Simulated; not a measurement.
# CH: a changed input and its effect

System: CH (4 atoms in the cell).
Method of run A: DFT PBE+D3(BJ), scalar-relativistic, plane waves, PAW, no spin polarisation.

The structure derives from a Materials Project entry. Text and figures count atoms from 1; the logs count them from 0 in places.

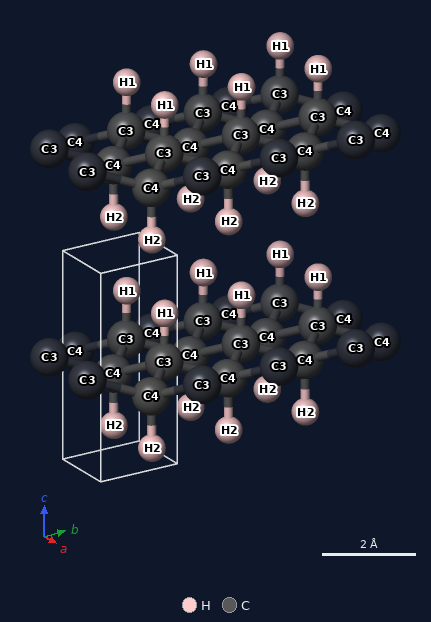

Fig. 1: The structure as given in the input (ball-and-stick view of the cell of the calculation, repeated 2 × 3 × 2, seen slightly off an axis; neighbours outside the cell are drawn fainter; atoms are numbered from 1 in the order of the input).

Input, run A:
```yaml
crystal:
  lattice:
    - [2.5307588813, 0.0, 0.0]
    - [-1.2653794406, 2.1917014821, 0.0]
    - [0.0, 0.0, 4.6106115142]
  atoms:
    - { symbol: H, position: [0.3353377768, 0.6694268837, 0.7860415909] }
    - { symbol: H, position: [0.6686711101, 0.3360935504, 0.2057176237] }
    - { symbol: C, position: [0.3313288899, 0.6639064496, 0.5538495008] }
    - { symbol: C, position: [0.6646622232, 0.3305731163, 0.4543912846] }
basis:
  ecutwfc: 420
kpoints:
  mp_grid: { grid: [9, 9, 6] }
hamiltonian:
  xc: pbe
  dispersion: d3bj
scf:
  occupations: { method: gaussian, width: 0.05 }
output:
  forces: true
  stress: true
  eigenvalues: true
```

Launched with:
```bash
dft run input.yaml --threads 4 --pin off --max-ram 2560MiB --backend cpu --events-out ev --progress --plain --runs-dir out
```

Hardware: 4 threads of Intel Xeon @ 2.30GHz, 28 GiB of memory available, shared host.

Output, shortened to warnings, some set-up lines, iterations and results (run A):
```
Basis set: ecut = 420 eV, 513 PW (Γ), exchange–correlation on 36×36×64 points (8 copies of the dense FFT grid, shifted against one another)
Symmetry: 1 space group operations
k-points: 244 of 486 (time reversal used)
Initial density: superposition of atomic densities (neutral atoms: chi_scale 0, normalization atom), corrected by the library's trained network
[...]
SCF iter   1: F=—  HF=-534.327372 eV  |F-HF|=—  |Δ(HF+E_count)|=         —  Δρ=3.94e-3  dr2=4.86e-3  ethr=1.77e-3  ⟨swp⟩=4.3  Hψ=13266  notcnv=0
SCF iter   2: F=—  HF=-534.328245 eV  |F-HF|=—  |Δ(HF+E_count)|=   8.74e-4  Δρ=2.48e-3  dr2=7.76e-4  ethr=4.86e-5  ⟨swp⟩=2.2  Hψ=5175  notcnv=0
SCF iter   3: F=—  HF=-534.329163 eV  |F-HF|=—  |Δ(HF+E_count)|=   9.18e-4  Δρ=7.19e-4  dr2=1.17e-4  ethr=7.76e-6  ⟨swp⟩=2.7  Hψ=3659  notcnv=0
SCF iter   4: F=—  HF=-534.329330 eV  |F-HF|=—  |Δ(HF+E_count)|=   1.67e-4  Δρ=1.60e-4  dr2=6.27e-6  ethr=1.17e-6  ⟨swp⟩=2.5  Hψ=3405  notcnv=0
SCF iter   5: F=—  HF=-534.329323 eV  |F-HF|=—  |Δ(HF+E_count)|=   6.65e-6  Δρ=5.40e-5  dr2=3.38e-7  ethr=6.27e-8  ⟨swp⟩=2.8  Hψ=3473  notcnv=0
SCF iter   6: F=-534.329324 eV  HF=-534.329324 eV  |F-HF|=6.82e-9  |Δ(HF+E_count)|=   1.12e-6  Δρ=8.93e-6  dr2=1.62e-8  ethr=1.00e-9  ⟨swp⟩=6.3  Hψ=11437  notcnv=0
SCF 1 converged in 6 iterations: F = -534.329324 eV  dr2 = 1.62e-8
SCF converged after 6 iterations
Free energy (F): -534.329324 eV
Harris-Foulkes:  -534.329324 eV  (|F-HF|=6.82e-9)
Internal energy: -534.329324 eV  (E = F + TS)
E sigma→0 (E₀):  -534.329324 eV
Fermi energy:    5.671710 eV
--- Per-component energies (eV) ---
  E_band       = -31.843846
  E_kinetic    = 212.123895
  E_local      = -444.964665  (includes V_loc(G=0)·N_el)
  E_nonlocal   = 57.060616
  E_hartree    = 151.414529
  E_xc         = -115.373591
  E_vxc        = -143.981969  (∫ρ·V_xc dr)
  E_paw        = -199.721759  (= ΣΔE_a)
  E_vpaw       = -14.905671  (= ΣTr[D̂ρ^β])
  E_aug_tail   = -0.002633  (compensation charges beyond the density's cutoff)
  E_ewald      = -194.508134
  E_disp       = -0.357582  (pairwise vdW)
  E_smearing   = -0.000000  (= −TS)
  E_closure    = -0.000000  (closes the sum)
  Σ components = -534.329324   (vs F -534.329324, Δ=0.00e0)
--- Forces (eV/Å), atoms counted from 1 ---
  atom   1  H     -0.01119463    -0.04297933     1.23414054
  atom   2  H     -0.01537204    -0.05876685     0.98835309
  atom   3  C      0.01076709     0.04053511    -1.24033917
  atom   4  C      0.01580176     0.06121124    -0.98210502
  max |Σ_I F_I| component: 4.94e-5 eV/Å
--- Stress (GPa, compression-positive) ---
       -0.019272      -0.003050       0.034104
       -0.003050      -0.019191       0.126743
        0.034104       0.126739       1.161696
  P = ⅓ Tr σ = 0.3744 GPa (3.744 kbar)
```

The input of run B differs as follows (lines with − go, lines with + come):
```diff
-    - { symbol: H, position: [0.3353377768, 0.6694268837, 0.7860415909] }
-    - { symbol: H, position: [0.6686711101, 0.3360935504, 0.2057176237] }
-    - { symbol: C, position: [0.3313288899, 0.6639064496, 0.5538495008] }
-    - { symbol: C, position: [0.6646622232, 0.3305731163, 0.4543912846] }
+    - { symbol: H, position: [0.3333359997, 0.6666703417, 0.790152051] }
+    - { symbol: H, position: [0.6666683071, 0.3333354272, 0.2098470877] }
+    - { symbol: C, position: [0.333327747, 0.6666591603, 0.5497317193] }
+    - { symbol: C, position: [0.6666679462, 0.3333350709, 0.4502691419] }
+  algorithm: direct_min
```

How does run B compare with run A?

With the same functional and potentials, run B lies 10.7 meV per atom lower. The pressure goes from 0.37 to 0.00 GPa. The largest force goes from 1.241 to 0.003 eV/Å. The irreducible k-points go from 244 to 62.

Output, shortened to warnings, some set-up lines, iterations and results (run B):
```
Warning: the atoms were moved onto the symmetric positions of the space group found under crystal.symmetry.tolerance 1.0e-5 (fractional; no operation is sought that the atoms, as they stand in a round, miss by more than twice it, and no atom is moved by as much as it), and the run uses the moved positions. Before a round's move an operation carried an atom to 3.31e-5 Å from where it should land, …
Basis set: ecut = 420 eV, 513 PW (Γ), exchange–correlation on 36×36×64 points (8 copies of the dense FFT grid, shifted against one another)
Symmetry: 12 space group operations
k-points: 62 of 486
Initial density: superposition of atomic densities (neutral atoms: chi_scale 0, normalization atom), corrected by the library's trained network
[...]
SCF iter   1: F=—  HF=-534.369926 eV  |F-HF|=—  |Δ(HF+E_count)|=         —  Δρ=3.87e-3  dr2=5.12e-3  ethr=1.77e-3  ⟨swp⟩=7.7  Hψ=2836  notcnv=0
SCF iter   2: F=—  HF=-534.372177 eV  |F-HF|=—  |Δ(HF+E_count)|=   2.25e-3  Δρ=1.11e-3  dr2=4.36e-4  ethr=4.33e-6  ⟨swp⟩=2.0  Hψ=2275  notcnv=0  defer=1
SCF iter   3: F=—  HF=-534.372066 eV  |F-HF|=—  |Δ(HF+E_count)|=   1.11e-4  Δρ=1.43e-4  dr2=2.79e-6  ethr=4.33e-6  ⟨swp⟩=2.0  Hψ=879  notcnv=0  defer=1
SCF iter   4: F=-534.372066 eV  HF=-534.372066 eV  |F-HF|=1.15e-9  |Δ(HF+E_count)|=   1.50e-7  Δρ=1.12e-5  dr2=9.70e-9  ethr=2.79e-8  ⟨swp⟩=3.0  Hψ=1012  notcnv=0  defer=1
SCF 1 converged in 4 iterations: F = -534.372066 eV  dr2 = 9.70e-9
  Residual-converged pass: ⟨swp⟩=4.0  Hψ=1310  notcnv=0  max |occ|·‖R‖ = 6.5e-6 eV (tolerance 6.7e-6 eV)  dr2=1.11e-8  dr2_onsite=3.13e-10  max |Δocc| = 0.0e0
SCF converged after 4 iterations
Stability not checked: this state was not tested for a lower state beside it, because a direct minimisation reached the state, and no test of it is asked (direct_minimisation; see scf.lower_state_search)
Free energy (F): -534.372066 eV
Harris-Foulkes:  -534.372066 eV  (|F-HF|=1.15e-9)
Internal energy: -534.372066 eV  (E = F + TS)
E sigma→0 (E₀):  -534.372066 eV
Fermi energy:    5.675266 eV
--- Per-component energies (eV) ---
  E_band       = -31.790258
  E_kinetic    = 212.056777
  E_local      = -444.712197  (includes V_loc(G=0)·N_el)
  E_nonlocal   = 57.026561
  E_hartree    = 151.353356
  E_xc         = -115.365426
  E_vxc        = -143.972137  (∫ρ·V_xc dr)
  E_paw        = -199.711427  (= ΣΔE_a)
  E_vpaw       = -14.893305  (= ΣTr[D̂ρ^β])
  E_aug_tail   = -0.002627  (compensation charges beyond the density's cutoff)
  E_ewald      = -194.659546
  E_disp       = -0.357537  (pairwise vdW)
  E_smearing   = -0.000000  (= −TS)
  E_closure    = -0.000000  (closes the sum)
  Σ components = -534.372066   (vs F -534.372066, Δ=0.00e0)
--- Forces (eV/Å), atoms counted from 1 ---
  atom   1  H      0.00000000     0.00000000     0.00169030
  atom   2  H     -0.00000000    -0.00000000    -0.00169030
  atom   3  C      0.00000000    -0.00000000    -0.00260788
  atom   4  C     -0.00000000     0.00000000     0.00260788
  max |Σ_I F_I| component: 1.85e-17 eV/Å
--- Stress (GPa, compression-positive) ---
       -0.005529      -0.000000       0.000000
       -0.000000      -0.005529      -0.000000
        0.000000      -0.000000       0.012292
  P = ⅓ Tr σ = 0.0004 GPa (0.004 kbar)
```

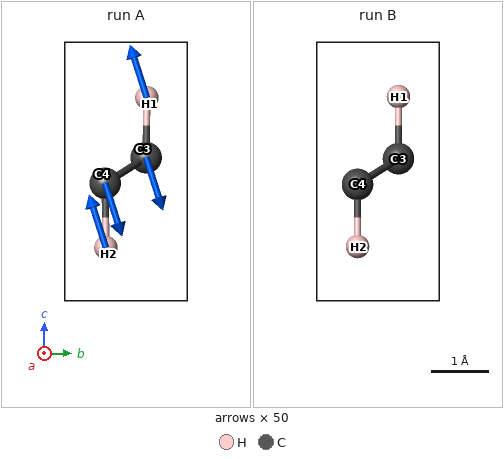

Fig. 2: The two input geometries at one scale (ball-and-stick view of the cell of the calculation, along the a axis). The blue arrows on the first give the shifts of the atoms relative to the cell, with their mean removed, magnified 50 times. The largest moves, 0.020 Å, are those of H1, H2, C3 and C4. By element the largest moves are H 0.020 Å, C 0.020 Å. (The mean shift of all atoms is removed.) The cell doesn't change. Among the contacts that change: H2–C4 1.147 → 1.108 Å, H1–C3 1.071 → 1.108 Å.

The two runs side by side:

| quantity | run A | run B |
| --- | --- | --- |
| outcome | converged | converged |
| free energy per atom (eV) | −133.5823 | −133.5930 |
| gap on the mesh (eV) | 3.69 | 3.69 |
| pressure (GPa) | 0.37 | 0.00 |
| largest force (eV/Å) | 1.241 | 0.003 |
| SCF iterations | 6 | – |
| irreducible k-points | 244 | 62 |
| plane waves at Γ | 513 | 513 |
| wall time (shared host) | 1.1 s | 0.66 s |

For run B: Warnings: the structure was made exactly symmetric.
